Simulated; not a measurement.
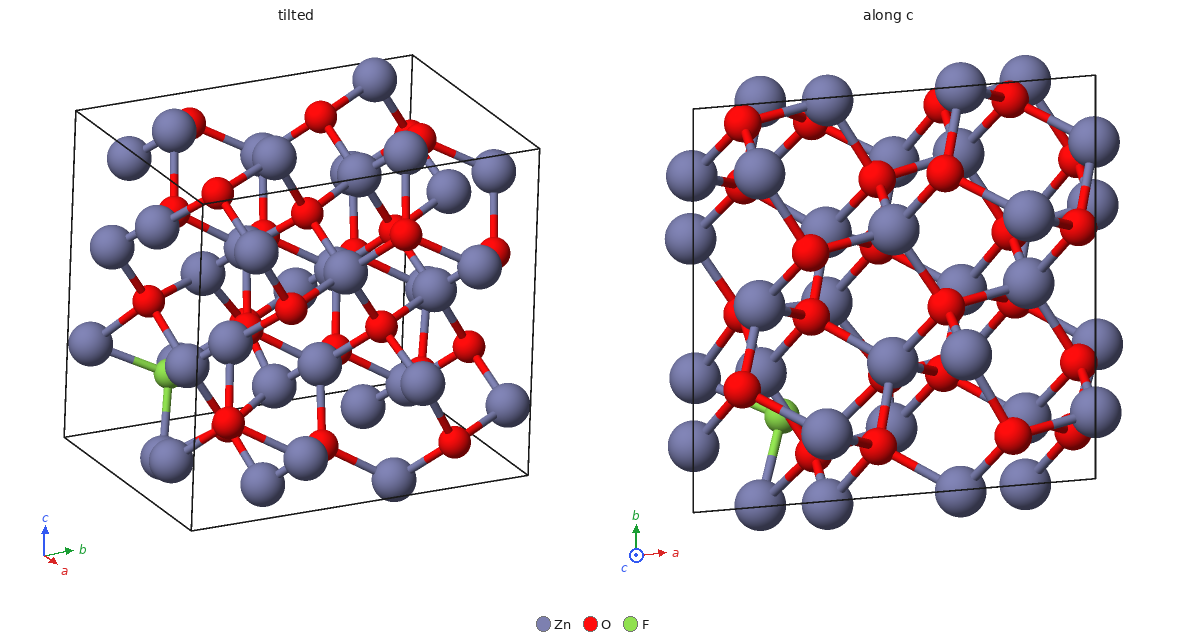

View slightly off an axis and along the c axis, drawn as a ball-and-stick model. Lines trace the edges of the simulation cell. Cell: a = 8.428 Å, b = 8.428 Å, c = 8.428 Å, α = 84.74°, β = 84.74°, γ = 84.74°.

This is Zn24O24F. It is rhombohedral (trigonal R), space group R3 (No. 146). With Z = 1, the cell contains 24 Zn, 24 O, 1 F. The coordination shell of O holds four Zn in a distorted tetrahedral arrangement at about 1.9 to 2.1 Å. F is linked to three Zn in a trigonal pyramidal arrangement at about 2.0 Å. The coordination, counted out to bonding distance, is Zn 4 to 5 (mean 4.1). The bonds build a three-dimensional framework.

The structure comes from a structure listed in the Materials Project, repeated into a supercell with a point defect put in. The atoms were relaxed in a fixed cell with DFT PBE, scalar-relativistic, plane waves, PAW.

Time and hardware: a run of the PBE relaxation behind this (49 atoms in its input) took 7.9 min on 4 threads of Arm Neoverse V1, with a peak memory of 3.2 GiB. The host was shared, so the time is rough. The program was a development build.
